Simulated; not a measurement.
## Be5Fe: geometry relaxation (part 2 of 2)

The same run, continued: Be5Fe (6 atoms in the cell); DFT PBE, scalar-relativistic, plane waves, PAW, spin-polarised; cutoff 420 eV, 12×12×12 k-mesh, Gaussian smearing of 0.1 eV, collinear spins. The structure derives from a Materials Project entry. It belongs to a series of runs on one base structure; here: structure listed in a database for this formula (F-43m, No. 216).

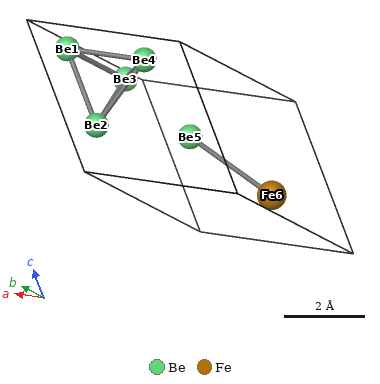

Fig. 1: The geometry at step 2 of the log (ball-and-stick view of the cell of the calculation, seen at an oblique angle; atoms are numbered from 1 in the order of the input).

Output, continued:
```
SCF iter   1: F=—  HF=-4944.842680 eV  |F-HF|=—  |Δ(HF+E_count)|=         —  Δρ=5.53e-6 (↑3.59e-6 ↓5.53e-6)  dr2=1.36e-8  dr2_m=8.09e-10  M=1.472 μB ∫|m|=1.614 μB  β_m=0.65  ethr=1.20e-8  ⟨swp⟩=3.3  Hψ=21504  notcnv=0
preconditioner: auto → none  [metal: Δε(μ)=0.002 eV  Ē_g=8.012 eV  σ=0.100 eV  W_gap=0.01  n_scr=8 (ndim 8)  ℏωp=22.4 eV  f_vac=0.000  D(μ)=3.61/eV (n_scr^D=50)]
SCF iter   2: F=—  HF=-4944.842681 eV  |F-HF|=—  |Δ(HF+E_count)|=   1.55e-6  Δρ=5.16e-6 (↑5.16e-6 ↓1.56e-6)  dr2=1.73e-8  dr2_m=1.87e-9  M=1.472 μB ∫|m|=1.614 μB  β_m=0.30  ethr=5.24e-11  ⟨swp⟩=2.0  Hψ=4756  notcnv=0
SCF iter   3: F=—  HF=-4944.842681 eV  |F-HF|=—  |Δ(HF+E_count)|=  4.66e-10  Δρ=1.86e-6 (↑1.38e-6 ↓1.86e-6)  dr2=4.80e-10  dr2_m=2.60e-10  M=1.472 μB ∫|m|=1.614 μB  β_m=0.44  ethr=5.24e-11  ⟨swp⟩=2.9  Hψ=4748  notcnv=0
SCF iter   4: F=—  HF=-4944.842681 eV  |F-HF|=—  |Δ(HF+E_count)|=   4.92e-9  Δρ=6.41e-7 (↑3.88e-7 ↓6.41e-7)  dr2=2.28e-10  dr2_m=7.74e-11  M=1.472 μB ∫|m|=1.614 μB  β_m=0.72  ethr=1.85e-12  ⟨swp⟩=2.0  Hψ=4403  notcnv=0
SCF iter   5: F=—  HF=-4944.842681 eV  |F-HF|=—  |Δ(HF+E_count)|=   1.89e-9  Δρ=6.08e-7 (↑5.12e-7 ↓6.08e-7)  dr2=6.18e-11  dr2_m=1.32e-10  M=1.472 μB ∫|m|=1.614 μB  β_m=0.86  ethr=1.00e-12  ⟨swp⟩=2.3  Hψ=4631  notcnv=0
SCF iter   6: F=—  HF=-4944.842681 eV  |F-HF|=—  |Δ(HF+E_count)|=  7.46e-10  Δρ=4.27e-7 (↑2.14e-7 ↓4.27e-7)  dr2=2.27e-10  dr2_m=7.18e-12  M=1.472 μB ∫|m|=1.614 μB  β_m=0.71  ethr=1.00e-12  ⟨swp⟩=2.3  Hψ=4900  notcnv=0
SCF iter   7: F=—  HF=-4944.842681 eV  |F-HF|=—  |Δ(HF+E_count)|=  1.58e-10  Δρ=1.38e-7 (↑7.81e-8 ↓1.38e-7)  dr2=2.15e-11  dr2_m=6.28e-13  M=1.472 μB ∫|m|=1.614 μB  β_m=0.78  ethr=1.00e-12  ⟨swp⟩=2.1  Hψ=4077  notcnv=0
SCF iter   8: F=—  HF=-4944.842681 eV  |F-HF|=—  |Δ(HF+E_count)|=  3.82e-11  Δρ=3.11e-8 (↑1.27e-8 ↓3.11e-8)  dr2=9.22e-13  dr2_m=6.23e-14  M=1.472 μB ∫|m|=1.614 μB  β_m=0.84  ethr=1.00e-12  ⟨swp⟩=1.8  Hψ=3220  notcnv=0
SCF iter   9: F=-4944.842681 eV  HF=-4944.842681 eV  |F-HF|=1.82e-12  |Δ(HF+E_count)|=  3.64e-12  Δρ=1.16e-8 (↑4.99e-9 ↓1.16e-8)  dr2=1.58e-13  dr2_m=7.17e-15  M=1.472 μB ∫|m|=1.614 μB  ethr=1.00e-12  ⟨swp⟩=2.0  Hψ=8196  notcnv=0
SCF 4 converged in 9 iterations: F = -4944.842681 eV  dr2 = 1.58e-13
relax step   4: F+E_penalty+E_count = -4944.84268143 eV  Δ(F+E_penalty+E_count) = +9.111e-5 eV  max|allowed force component| = 1.066e-4 eV/Å  Δτ_max = 0.0000 Å  P = +0.006 GPa  Ω = 49.450 Å³  stress off target by 5.76e-3 GPa  SCF on the basis re-selected at this cell (its energy is not comparable with the rows above)  (9 SCF iters)
```

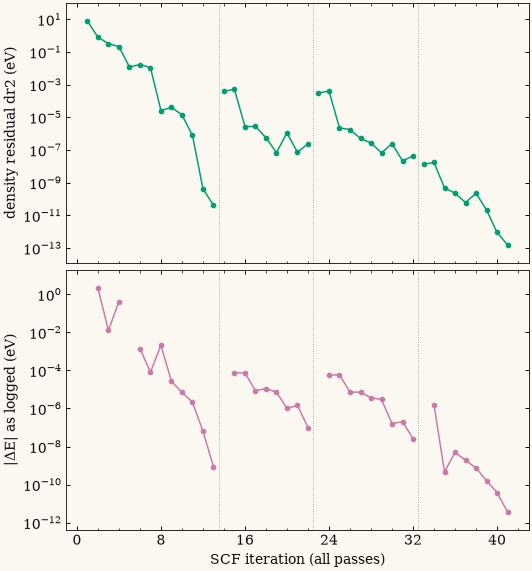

Fig. 2: Convergence of the self-consistent field: density residual dr2 and size of the energy change against the SCF iteration. The dotted lines part the SCF passes of the relaxation: geometry steps, rejected trials and re-solves on a re-selected basis. The passes take 13, 9, 10 and 9 iterations.

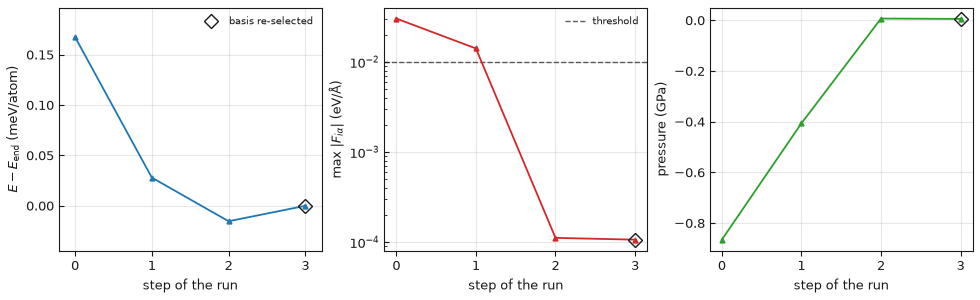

Fig. 3: Progress of the relaxation, step by step (the first geometry is step 0 here and step 1 in the log). The energy falls by 0.2 meV per atom in 2 geometry steps. Largest force component: 0.03 eV/Å at the start, 0.00011 eV/Å at the end. Pressure: −0.87 GPa at the start and 0.01 GPa at the end. No atom moves by more than 0.005 Å relative to the cell. The volume changes by −0.6 %, with a = b = c 5.839 → 5.827 Å (−0.2 %). Among the contacts that change: Be1–Be2 2.052 → 2.045 Å, Be1–Fe6 2.419 → 2.414 Å, Be5–Fe6 2.528 → 2.523 Å. The space group stays F-43m (No. 216). A last SCF at the same geometry on a re-selected plane-wave basis shifts the energy by +0.0 meV per atom. (Atoms are counted from 1 in the order of the input.)

```
basis re-selected at this cell: Δ(F+E_penalty+E_count) = +9.111e-5 eV, ΔP = -0.001 GPa vs the last step (what re-selecting the basis moved, of the pressure what is left beyond the Pulay correction that the steps carried, after the strain that the cell walked since its last selection, with what the two solves' SCF thresholds leave and, on support functions, any second-order correction that the steps lacked; it is no measure of the basis error at this ecutwfc). This SCF's stress stands 5.76e-3 GPa from its target on what of the cell is left free (relax.cell.stress_tol is 5.00e-2 GPa) and its largest allowed force component is 1.07e-4 eV/Å (relax.f_tol is 1.00e-2 eV/Å): within both
SCF converged after 9 iterations
Magnetization: 1.4721 μB (13.7361 up, 12.2639 down)
Absolute magnetization: 1.6159 μB (∫|ρ↑−ρ↓|, with the PAW one-centre terms)
Spin contamination: 0.0513 ħ² per cell (⟨S²⟩ above its minimum at these occupations)
Per-site moments (μB) at R_I (Å): [(-4.388573551021877e-5, 0.8434648742805597), (-4.388573551005469e-5, 0.8434648742805597), (-4.388573551024356e-5, 0.8434648742805597), (-4.388573551021215e-5, 0.8434648742805597), (0.009935112053770161, 0.9970904656949614), (1.3528678818220925, 0.9957516353666964)]
Free energy (F): -4944.842681 eV
Harris-Foulkes:  -4944.842681 eV  (|F-HF|=1.82e-12)
Internal energy: -4944.824617 eV  (E = F + TS)
E sigma→0 (E₀):  -4944.833649 eV
Entropy (-TS):   -0.018065 eV (-3.011 meV/atom)
Fermi energy:    9.881562 eV
--- Per-component energies (eV) ---
  E_band       = -287.231204
  E_kinetic    = 459.673555
  E_local      = -3184.451785  (includes V_loc(G=0)·N_el)
  E_nonlocal   = 238.673404
  E_hartree    = 1380.374039
  E_xc         = -218.331978
  E_vxc        = -257.837690  (∫ρ·V_xc dr)
  E_paw        = -1662.937226  (= ΣΔE_a)
  E_vpaw       = -304.037506  (= ΣTr[D̂ρ^β])
  E_aug_tail   = 0.000770  (compensation charges beyond the density's cutoff)
  E_ewald      = -1957.825396
  E_smearing   = -0.018065  (= −TS)
  E_closure    = -0.000000  (closes the sum)
  Σ components = -4944.842681   (vs F -4944.842681, Δ=0.00e0)
--- Forces (eV/Å), atoms counted from 1 ---
  atom   1  Be    -0.00010663    -0.00010663    -0.00010663
  atom   2  Be     0.00010663     0.00010663    -0.00010663
  atom   3  Be     0.00010663    -0.00010663     0.00010663
  atom   4  Be    -0.00010663     0.00010663     0.00010663
  atom   5  Be    -0.00000000    -0.00000000    -0.00000000
  atom   6  Fe     0.00000000    -0.00000000    -0.00000000
  max |Σ_I F_I| component: 2.20e-17 eV/Å
--- Stress (GPa, compression-positive) ---
        0.005757      -0.000000      -0.000000
       -0.000000       0.005757       0.000000
       -0.000000       0.000000       0.005757
  P = ⅓ Tr σ = 0.0058 GPa (0.058 kbar)
--- Band table (eV; the first three rows and the last of 144) ---
  k-point 0 ↑: bands = ["-77.2553", "-43.3154", "-43.3154", "-43.3154", "-0.1701", "6.6001", "6.6001", "6.6001", "6.6888", "7.7280", "7.7280", "10.5160", "10.5160", "10.5160", "13.4967", "13.4967", "13.4967", "14.1117", "14.9310", "14.9310"]
  k-point 1 ↑: bands = ["-77.2553", "-43.3155", "-43.3154", "-43.3154", "-0.0972", "6.2782", "6.6181", "6.6181", "6.8508", "7.7267", "7.7267", "10.1583", "10.4784", "10.4784", "13.3188", "13.3188", "13.7126", "14.4382", "15.0149", "15.0149"]
  k-point 2 ↑: bands = ["-77.2553", "-43.3157", "-43.3155", "-43.3155", "0.1209", "5.7141", "6.6649", "6.6649", "6.9348", "7.7361", "7.7361", "9.5538", "10.3400", "10.3400", "12.9795", "12.9795", "13.8286", "15.2537", "15.2537", "15.3966"]
  k-point 71 ↓: bands = ["-75.7395", "-41.8330", "-41.8329", "-41.8327", "3.6136", "3.8065", "4.3045", "4.5029", "8.3328", "9.1189", "9.1534", "9.4747", "9.9103", "10.6846", "11.6399", "14.4829", "14.6233", "17.5782", "18.8727", "19.3584"]
--- Relaxed structure (3 steps of the walk, 3 accepted, 1 SCFs on fresh bases) ---
  F+E_penalty+E_count = -4944.84268143 eV   max|allowed force component| = 1.066e-4 eV/Å   (the final SCF, on the basis selected at the relaxed cell)
  cell:  # Å, volume = 49.4502 Å³
    - [2.9298389189149645e-34, 2.9132613925830206, 2.9132613925830206]
    - [2.9132613925830206, -1.2101508578127026e-33, 2.9132613925830206]
    - [2.9132613925830206, 2.9132613925830206, -4.58583482960603e-34]
  atoms:
    - { symbol: Be, position: [0.8759237652541726, 0.8759237652541726, 0.8759237652541726] }
    - { symbol: Be, position: [0.8759237652541726, 0.8759237652541726, 0.37222870423748156] }
    - { symbol: Be, position: [0.8759237652541726, 0.37222870423748156, 0.8759237652541725] }
    - { symbol: Be, position: [0.37222870423748156, 0.8759237652541726, 0.8759237652541725] }
    - { symbol: Be, position: [0.5, 0.5, 0.5] }
    - { symbol: Fe, position: [0.25, 0.25, 0.25] }
--- Löwdin populations: 6 sites ---
  site symbol       q [e]    m [muB]
     0     Be      1.2219     0.0120
     1     Be      1.2219     0.0120
     2     Be      1.2219     0.0120
     3     Be      1.2219     0.0120
     4     Be      1.0904    -0.0099
     5     Fe     16.5641     1.3898
  spilling = 0.132999 (of n_electrons = 26.000000)
```

File populations.tsv:
```
# site	symbol	l	j	q_up	q_dn
# orbitals = lowdin
# n_electrons = 26.000000
# spilling = 0.132999
0	Be	0_2S	-	0.616930	0.604952
1	Be	0_2S	-	0.616930	0.604952
2	Be	0_2S	-	0.616930	0.604952
3	Be	0_2S	-	0.616930	0.604952
4	Be	0_2S	-	0.540214	0.550156
5	Fe	0_3S	-	0.995864	0.995916
5	Fe	0_4S	-	0.626543	0.609942
5	Fe	1_3P	-	2.999085	2.998822
5	Fe	2_3D	-	4.355452	2.982501
```

Trajectory as extended XYZ (Å, eV, eV/Å), 4 frames, from step=1 to step=4:
```
6
Lattice="0.0000 2.9193 2.9193 2.9193 0.0000 2.9193 2.9193 2.9193 0.0000" Properties=species:S:1:pos:R:3:forces:R:3 step=1 energy=-4944.84167 pressure_GPa=-0.87
Be    5.1132    5.1132    5.1132    0.0304   0.0304   0.0304
Be    3.6447    3.6447    5.1132   -0.0304  -0.0304   0.0304
Be    3.6447    5.1132    3.6447   -0.0304   0.0304  -0.0304
Be    5.1132    3.6447    3.6447    0.0304  -0.0304  -0.0304
Be    2.9193    2.9193    2.9193    0.0000   0.0000   0.0000
Fe    1.4597    1.4597    1.4597    0.0000   0.0000   0.0000
6
Lattice="0.0000 2.9161 2.9161 2.9161 0.0000 2.9161 2.9161 2.9161 0.0000" Properties=species:S:1:pos:R:3:forces:R:3 step=2 energy=-4944.84251 pressure_GPa=-0.41
Be    5.1081    5.1081    5.1081    0.0141   0.0141   0.0141
Be    3.6402    3.6402    5.1081   -0.0141  -0.0141   0.0141
Be    3.6402    5.1081    3.6402   -0.0141   0.0141  -0.0141
Be    5.1081    3.6402    3.6402    0.0141  -0.0141  -0.0141
Be    2.9161    2.9161    2.9161    0.0000   0.0000   0.0000
Fe    1.4580    1.4580    1.4580    0.0000   0.0000   0.0000
6
Lattice="0.0000 2.9133 2.9133 2.9133 0.0000 2.9133 2.9133 2.9133 0.0000" Properties=species:S:1:pos:R:3:forces:R:3 step=3 energy=-4944.84277 pressure_GPa=0.01
Be    5.1036    5.1036    5.1036   -0.0001  -0.0001  -0.0001
Be    3.6362    3.6362    5.1036    0.0001   0.0001  -0.0001
Be    3.6362    5.1036    3.6362    0.0001  -0.0001   0.0001
Be    5.1036    3.6362    3.6362   -0.0001   0.0001   0.0001
Be    2.9133    2.9133    2.9133    0.0000   0.0000   0.0000
Fe    1.4566    1.4566    1.4566    0.0000   0.0000   0.0000
6
Lattice="0.0000 2.9133 2.9133 2.9133 0.0000 2.9133 2.9133 2.9133 0.0000" Properties=species:S:1:pos:R:3:forces:R:3 step=4 energy=-4944.84268 pressure_GPa=0.01
Be    5.1036    5.1036    5.1036   -0.0001  -0.0001  -0.0001
Be    3.6362    3.6362    5.1036    0.0001   0.0001  -0.0001
Be    3.6362    5.1036    3.6362    0.0001  -0.0001   0.0001
Be    5.1036    3.6362    3.6362   -0.0001   0.0001   0.0001
Be    2.9133    2.9133    2.9133    0.0000   0.0000   0.0000
Fe    1.4566    1.4566    1.4566    0.0000   0.0000   0.0000
```

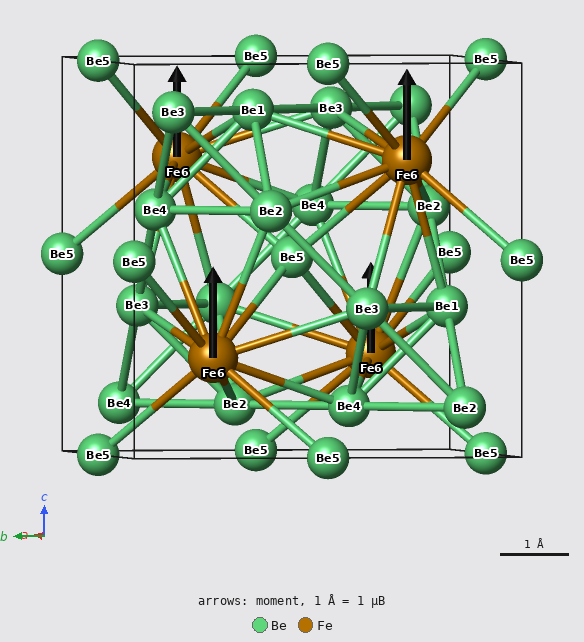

Fig. 4: Magnetic moments of the sites as black arrows (ball-and-stick view of the cell 4 times as large as that of the calculation, set on its symmetry axes, seen at an oblique angle; atoms are numbered from 1 in the order of the input); small moments hardly show. The run is collinear, so the axis drawn is arbitrary. Site moments: Fe6 (1.35 μB). They are counted near the atoms and needn't add up to the moment of the cell.

The run was set up as follows.

Input file:
```yaml
crystal:
  lattice:
    - [0.0, 2.9193054303, 2.9193054303]
    - [2.9193054303, 0.0, 2.9193054303]
    - [2.9193054303, 2.9193054303, 0.0]
  atoms:
    - { symbol: Be, position: [0.87575571, 0.87575571, 0.87575571] }
    - { symbol: Be, position: [0.87575571, 0.87575571, 0.37273286] }
    - { symbol: Be, position: [0.87575571, 0.37273286, 0.87575571] }
    - { symbol: Be, position: [0.37273286, 0.87575571, 0.87575571] }
    - { symbol: Be, position: [0.5, 0.5, 0.5] }
    - { symbol: Fe, position: [0.25, 0.25, 0.25], spin: 1.6 }
basis:
  ecutwfc: 420
kpoints:
  mp_grid: { grid: [12, 12, 12] }
hamiltonian:
  xc: pbe
scf:
  occupations: { method: gaussian, width: 0.1 }
output:
  forces: true
  stress: true
  eigenvalues: true
  populations: true
magnetization:
  spin_polarized: true
relax:
  adjacent_minimum: "off"
  f_tol: 0.01
  max_steps: 80
  cell: { stress_tol: 0.05 }
```

Run as:
```bash
dft run input.yaml --threads 1 --pin off --max-ram 2560MiB --backend cpu --events-out ev --progress --plain --runs-dir out
```

Results in brief:

```tsv
quantity	value
outcome	converged
space group (tolerance 0.01 Å)	F-43m (216)
electrons treated	26
free energy	−4944.8427 eV
Fermi energy	9.882 eV
gap on the k-point mesh	none (metallic)
net moment of the cell	1.47 μB
integrated absolute moment	1.62 μB
pressure	0.01 GPa
final volume	49.45 Å³
largest force (length of the vector) at the end	under 0.001 eV/Å
final cell	a = 4.120 Å, b = 4.120 Å, c = 4.120 Å, α = 60.00°, β = 60.00°, γ = 60.00°
hardware	1 thread of Arm Neoverse V2, 24 GiB of memory available, shared host
wall time	77 s
peak memory	0.45 GiB
```
